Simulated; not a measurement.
## Geometry relaxation, with input and output: PtS (part 1 of 2)

System: PtS (4 atoms in the cell).
Method: DFT PBE, scalar-relativistic, plane waves, PAW, no spin polarisation.

The structure comes from a database or a generator, so it may or may not be a known phase. Figures and captions count atoms from 1; the log counts them from 0 in places.

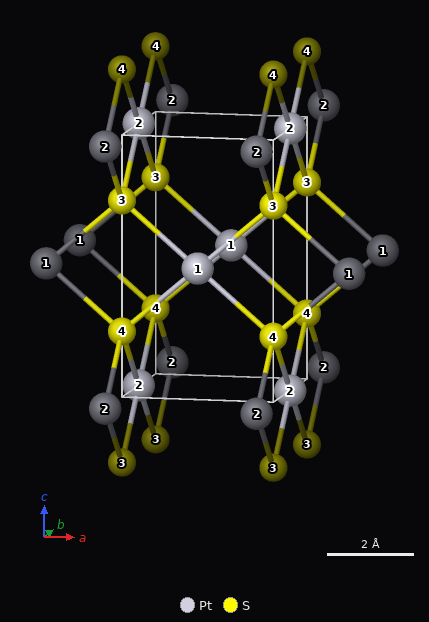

Fig. 1: The structure as given in the input (ball-and-stick view of the cell of the calculation, seen slightly off an axis; neighbours outside the cell are drawn fainter; atoms are numbered from 1 in the order of the input). An atom can appear more than once, as a periodic image. Near neighbours in the periodic cell (some may lie outside the picture): Pt has 4 S at 2.38 Å; S has 4 Pt at 2.38 Å.

## The input
```yaml
crystal:
  lattice:
    - [3.6157466001, 0.0, 0.0]
    - [0.0, 3.6157466001, 0.0]
    - [0.0, 0.0, 6.1808745976]
  atoms:
    - { symbol: Pt, position: [0.5, 0.0, 0.5] }
    - { symbol: Pt, position: [0.0, 0.5, 0.0] }
    - { symbol: S, position: [0.0, 0.0, 0.75] }
    - { symbol: S, position: [0.0, 0.0, 0.25] }
basis:
  ecutwfc: 420
kpoints:
  mp_grid: { grid: [10, 10, 6] }
hamiltonian:
  xc: pbe
scf:
  occupations: { method: gaussian, width: 0.02 }
output:
  forces: true
  stress: true
  eigenvalues: true
  write_density: true
  write_potential: true
  elf: true
  volumetric_format: npy
relax:
  adjacent_minimum: "off"
  f_tol: 0.01
  max_steps: 30
  cell: { stress_tol: 0.1, fix: [volume] }
```

Run on 1 thread of Intel Xeon (Sapphire Rapids), 128 GiB of memory available, shared host.

Command:
```bash
dft run input.yaml --threads 1 --pin off --max-ram 2560MiB --backend cpu --events-out ev --progress --plain --runs-dir out
```

## Output
```
Engine: dft, x86_64-unknown-linux-gnu
Pseudopotentials: kind: paw
Pseudopotential: Pt, paw, valence charge 18, recommended cutoff 420 eV (normal), Pt.paw
Pseudopotential: S, paw, valence charge 6, recommended cutoff 420 eV (normal), S.paw
Functional definition: PBE
  parameter kappa = 0.804
  parameter beta = 0.06672455060314922
  exchange = pbe_x(kappa = kappa, mu = beta*pi^2/3)
  correlation = pbe_c(beta = beta)
Crystal: 4 atoms, lattice volume = 80.806 Å³
Basis set: ecut = 420 eV, 1549 PW (Γ), exchange–correlation on 50×50×90 points (8 copies of the dense FFT grid, shifted against one another)
Bands: 29, of which v1, the nominal top of the filled ones, is band 24 counted from 1 (23 counted from 0)
Symmetry: 16 space group operations
Space group: P42/mmc (ITA 131), of the structure as read, at distance tolerance 4.3e-5 Å
k-points: 84 of 600
Non-local potential: Pt, projectors of the file, l = 0: 3, l = 1: 2, l = 2: 2, l = 3: 1
Non-local potential: S, projectors of the file, l = 0: 2, l = 1: 2, l = 2: 2
PAW form: soft (Blöchl's): semilocal exchange-correlation on the pseudo side does not see the compensation charge
PAW one-centre angular grid: Pt, 590 points (default); XC on 64 Gauss nodes
PAW one-centre angular grid: S, 110 points (default); XC on 64 Gauss nodes
Initial density: superposition of atomic densities (neutral atoms: chi_scale 0, normalization atom), corrected by the library's trained network
Initial wavefunctions: pseudopotential atomic-orbital guess
Functional: x = pbe(κ = 0.804, μ = 0.2195149727645171), c = pbe(β = 0.06672455060314922)
SCF iter   1: F=—  HF=-26851.800036 eV  |F-HF|=—  |Δ(HF+E_count)|=         —  Δρ=3.49e-3  dr2=8.43e-3  ethr=1.77e-3  ⟨swp⟩=6.2  Hψ=10440  notcnv=0
preconditioner: auto → Resta (q_TF=auto, 2.501 Å⁻¹)  ε∞=9.0  [insulator: Δε(μ)=0.246 eV  Ē_g=8.283 eV  σ=0.020 eV  W_gap=1.00  n_scr=20 (ndim 8)  ℏωp=23.4 eV  f_vac=0.029  D(μ)=0.00/eV (n_scr^D=0)  ε∞_Penn≈9.0]
SCF iter   2: F=—  HF=-26851.800906 eV  |F-HF|=—  |Δ(HF+E_count)|=   8.70e-4  Δρ=1.64e-3  dr2=1.76e-3  ethr=1.76e-5  ⟨swp⟩=2.0  Hψ=4782  notcnv=0  defer=80
SCF iter   3: F=—  HF=-26851.801367 eV  |F-HF|=—  |Δ(HF+E_count)|=   4.61e-4  Δρ=6.47e-4  dr2=3.97e-4  ethr=3.67e-6  ⟨swp⟩=2.2  Hψ=3714  notcnv=0  defer=80
SCF iter   4: F=—  HF=-26851.801520 eV  |F-HF|=—  |Δ(HF+E_count)|=   1.53e-4  Δρ=1.75e-4  dr2=2.99e-5  ethr=8.27e-7  ⟨swp⟩=2.0  Hψ=3546  notcnv=0  defer=80
SCF iter   5: F=—  HF=-26851.801712 eV  |F-HF|=—  |Δ(HF+E_count)|=   1.93e-4  Δρ=3.39e-5  dr2=8.88e-7  ethr=6.24e-8  ⟨swp⟩=2.0  Hψ=3469  notcnv=0  defer=80
SCF iter   6: F=-26851.801713 eV  HF=-26851.801713 eV  |F-HF|=2.29e-8  |Δ(HF+E_count)|=   5.45e-7  Δρ=8.25e-6  dr2=6.07e-8  ethr=2.08e-10  ⟨swp⟩=11.4  Hψ=17196  notcnv=0
SCF 1 converged in 6 iterations: F = -26851.801713 eV  dr2 = 6.07e-8
  greatest PAW one-centre occupation: 1.000 electrons in one spin orbital (limit 2), on the Pt atom at site 0 (counted from 0), in its partial waves of l = 0
relax step   1: F+E_penalty+E_count = -26851.80171300 eV  Δ(F+E_penalty+E_count) = +0.000e0 eV  max|allowed force component| = 1.804e-16 eV/Å  Δτ_max = 0.0000 Å  P = -6.665 GPa  Ω = 80.806 Å³  fix = [volume]  reactions: volume -6.665 GPa  (6 SCF iters, dr2 threshold 1.00e-7 eV, accepted)
Basis set: ecut = 420 eV, 1541 PW (Γ), exchange–correlation on 50×50×90 points (8 copies of the dense FFT grid, shifted against one another)
Initial density: handed on by an earlier stage of this run
Initial wavefunctions: those handed on with the density
iter 1 solved again at ethr=6.31e-7 eV; its pass at ethr=3.10e-3 eV (dr2=3.03e-4 eV) is discarded
SCF iter   1: F=—  HF=-26851.803470 eV  |F-HF|=—  |Δ(HF+E_count)|=         —  Δρ=1.14e-3  dr2=4.06e-4  ethr=6.31e-7  ⟨swp⟩=2.0  Hψ=13910  notcnv=0
preconditioner: auto → Resta (q_TF=auto, 2.501 Å⁻¹)  ε∞=8.9  [insulator: Δε(μ)=0.258 eV  Ē_g=8.308 eV  σ=0.020 eV  W_gap=1.00  n_scr=20 (ndim 8)  ℏωp=23.4 eV  f_vac=0.026  D(μ)=0.00/eV (n_scr^D=0)  ε∞_Penn≈8.9]
SCF iter   2: F=—  HF=-26851.803510 eV  |F-HF|=—  |Δ(HF+E_count)|=   3.99e-5  Δρ=6.06e-4  dr2=1.01e-4  ethr=6.31e-7  ⟨swp⟩=2.5  Hψ=3378  notcnv=0
SCF iter   3: F=—  HF=-26851.803707 eV  |F-HF|=—  |Δ(HF+E_count)|=   1.97e-4  Δρ=1.64e-4  dr2=1.82e-5  ethr=2.11e-7  ⟨swp⟩=2.0  Hψ=3721  notcnv=0
SCF iter   4: F=—  HF=-26851.803710 eV  |F-HF|=—  |Δ(HF+E_count)|=   3.23e-6  Δρ=4.35e-5  dr2=1.63e-6  ethr=3.80e-8  ⟨swp⟩=2.9  Hψ=3943  notcnv=0
SCF iter   5: F=-26851.803711 eV  HF=-26851.803711 eV  |F-HF|=1.09e-7  |Δ(HF+E_count)|=   1.35e-6  Δρ=8.92e-6  dr2=7.68e-8  ethr=8.33e-10  ⟨swp⟩=9.4  Hψ=17067  notcnv=0
SCF 2 converged in 5 iterations: F = -26851.803711 eV  dr2 = 7.68e-8
relax step   2: F+E_penalty+E_count = -26851.80371136 eV  Δ(F+E_penalty+E_count) = -1.998e-3 eV  max|allowed force component| = 2.776e-16 eV/Å  Δτ_max = 0.0000 Å  P = -6.245 GPa  Ω = 80.806 Å³  energy of the carried Pulay correction = +4.931e-5 eV  fix = [volume]  reactions: volume -6.245 GPa  (5 SCF iters, dr2 threshold 4.00e-7 eV, accepted)
iter 1 solved again at ethr=2.08e-7 eV; its pass at ethr=3.10e-3 eV (dr2=1.00e-4 eV) is discarded
SCF iter   1: F=—  HF=-26851.803881 eV  |F-HF|=—  |Δ(HF+E_count)|=         —  Δρ=3.23e-4  dr2=3.14e-5  ethr=2.08e-7  ⟨swp⟩=3.0  Hψ=12550  notcnv=0
preconditioner: auto → Resta (q_TF=auto, 2.501 Å⁻¹)  ε∞=8.9  [insulator: Δε(μ)=0.251 eV  Ē_g=8.301 eV  σ=0.020 eV  W_gap=1.00  n_scr=20 (ndim 8)  ℏωp=23.4 eV  f_vac=0.026  D(μ)=0.00/eV (n_scr^D=0)  ε∞_Penn≈8.9]
SCF iter   2: F=—  HF=-26851.804047 eV  |F-HF|=—  |Δ(HF+E_count)|=   1.66e-4  Δρ=1.73e-4  dr2=7.75e-6  ethr=6.54e-8  ⟨swp⟩=2.6  Hψ=3492  notcnv=0
SCF iter   3: F=—  HF=-26851.804050 eV  |F-HF|=—  |Δ(HF+E_count)|=   3.04e-6  Δρ=4.68e-5  dr2=1.39e-6  ethr=1.62e-8  ⟨swp⟩=2.1  Hψ=3742  notcnv=0
SCF iter   4: F=-26851.804050 eV  HF=-26851.804050 eV  |F-HF|=7.10e-8  |Δ(HF+E_count)|=   1.83e-7  Δρ=1.15e-5  dr2=1.08e-7  ethr=5.66e-10  ⟨swp⟩=6.2  Hψ=15947  notcnv=0
SCF 3 converged in 4 iterations: F = -26851.804050 eV  dr2 = 1.08e-7
  greatest PAW one-centre occupation: 1.000 electrons in one spin orbital (limit 2), on the Pt atom at site 1 (counted from 0), in its partial waves of l = 0
relax step   3: F+E_penalty+E_count = -26851.80405017 eV  Δ(F+E_penalty+E_count) = -3.388e-4 eV  max|allowed force component| = 2.082e-16 eV/Å  Δτ_max = 0.0000 Å  P = -6.364 GPa  Ω = 80.806 Å³  energy of the carried Pulay correction = +3.541e-5 eV  fix = [volume]  reactions: volume -6.364 GPa  (4 SCF iters, dr2 threshold 2.71e-7 eV, accepted)
Initial wavefunctions: pseudopotential atomic-orbital guess (no wavefunctions were taken with the density)
iter 1 solved again at ethr=1.48e-7 eV; its pass at ethr=3.10e-3 eV (dr2=7.10e-5 eV) is discarded
SCF iter   1: F=—  HF=-26851.803841 eV  |F-HF|=—  |Δ(HF+E_count)|=         —  Δρ=2.09e-5  dr2=1.50e-7  ethr=1.48e-7  ⟨swp⟩=3.0  Hψ=16903  notcnv=0
preconditioner: auto → Resta (q_TF=auto, 2.501 Å⁻¹)  ε∞=8.9  [insulator: Δε(μ)=0.250 eV  Ē_g=8.301 eV  σ=0.020 eV  W_gap=1.00  n_scr=20 (ndim 8)  ℏωp=23.4 eV  f_vac=0.026  D(μ)=0.00/eV (n_scr^D=0)  ε∞_Penn≈8.9]
SCF iter   2: F=—  HF=-26851.804009 eV  |F-HF|=—  |Δ(HF+E_count)|=   1.68e-4  Δρ=1.12e-5  dr2=6.70e-8  ethr=3.13e-10  ⟨swp⟩=2.0  Hψ=4193  notcnv=0
SCF iter   3: F=—  HF=-26851.804009 eV  |F-HF|=—  |Δ(HF+E_count)|=   8.04e-8  Δρ=2.53e-6  dr2=6.50e-9  ethr=1.40e-10  ⟨swp⟩=2.0  Hψ=3507  notcnv=0
SCF iter   4: F=—  HF=-26851.804009 eV  |F-HF|=—  |Δ(HF+E_count)|=   6.31e-9  Δρ=7.97e-7  dr2=6.94e-10  ethr=1.35e-11  ⟨swp⟩=2.0  Hψ=3556  notcnv=0
SCF iter   5: F=-26851.804009 eV  HF=-26851.804009 eV  |F-HF|=1.09e-11  |Δ(HF+E_count)|=  6.04e-10  Δρ=4.09e-7  dr2=1.55e-10  ethr=1.00e-12  ⟨swp⟩=6.0  Hψ=11857  notcnv=0
SCF 4 converged in 5 iterations: F = -26851.804009 eV  dr2 = 1.55e-10
relax step   4: F+E_penalty+E_count = -26851.80400878 eV  Δ(F+E_penalty+E_count) = +4.139e-5 eV  max|allowed force component| = 1.874e-16 eV/Å  Δτ_max = 0.0000 Å  P = -6.363 GPa  Ω = 80.806 Å³  fix = [volume]  reactions: volume -6.363 GPa  stress off target by 2.31e-3 GPa on what of the cell is left free  SCF on the basis re-selected at this cell (its energy is not comparable with the rows above)  (5 SCF iters)
```

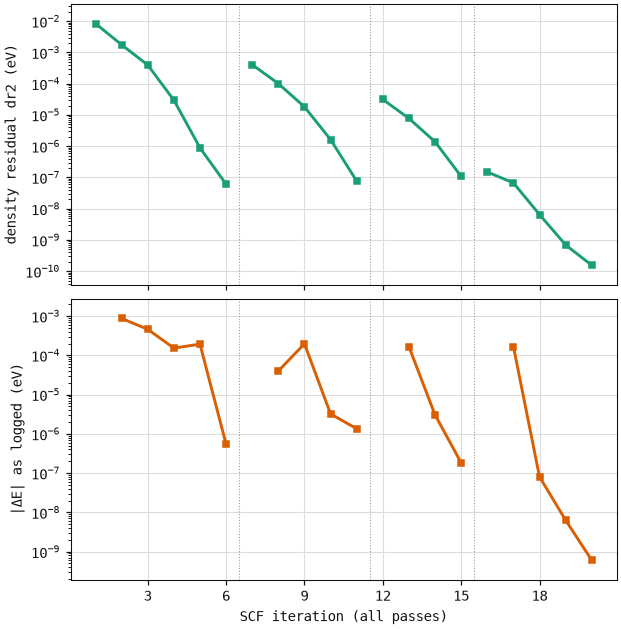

Fig. 2: Convergence of the self-consistent field: density residual dr2 and size of the energy change against the SCF iteration. The dotted lines part the SCF passes of the relaxation: geometry steps, rejected trials and re-solves on a re-selected basis. The passes take 6, 5, 4 and 5 iterations.

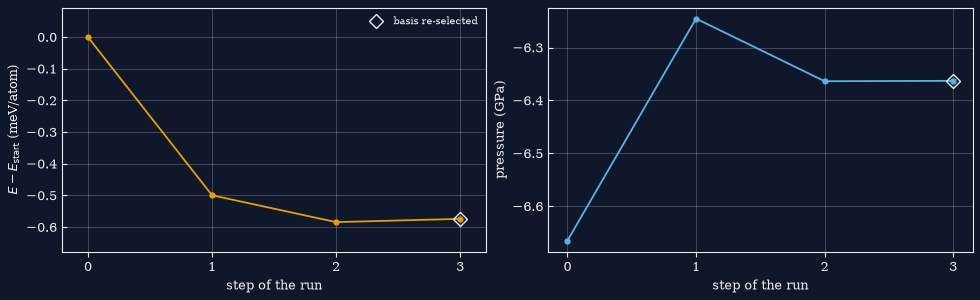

Fig. 3: Progress of the relaxation, step by step (the first geometry is step 0 here and step 1 in the log).

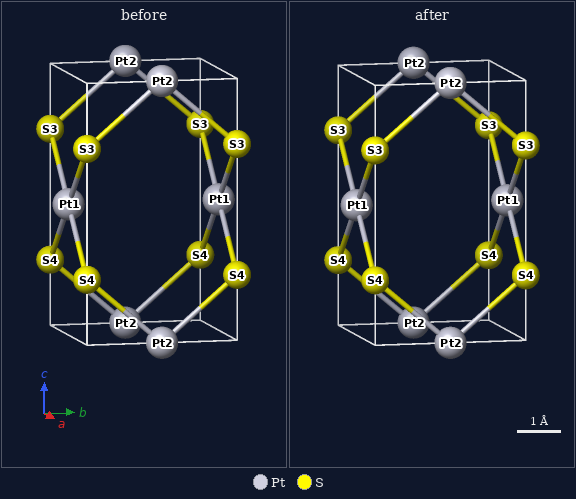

Fig. 4: Before (left) and after (right) the relaxation, at one scale (ball-and-stick view of the cell of the calculation, seen slightly off an axis). The atoms keep their places relative to the cell (all moves are under 0.005 Å). The drawn cell changes at constant volume: a = b 3.616 → 3.629 Å (+0.4 %), c 6.181 → 6.136 Å (−0.7 %). The space group stays P4_2/mmc (No. 131). Over 2 geometry steps the energy falls by 0.6 meV per atom. All forces vanish by symmetry, so only the cell relaxes. Pressure: −6.66 GPa at the start and −6.36 GPa at the end. A last SCF at the same geometry on a re-selected plane-wave basis shifts the energy by +0.0 meV per atom. (Atoms are counted from 1 in the order of the input.)
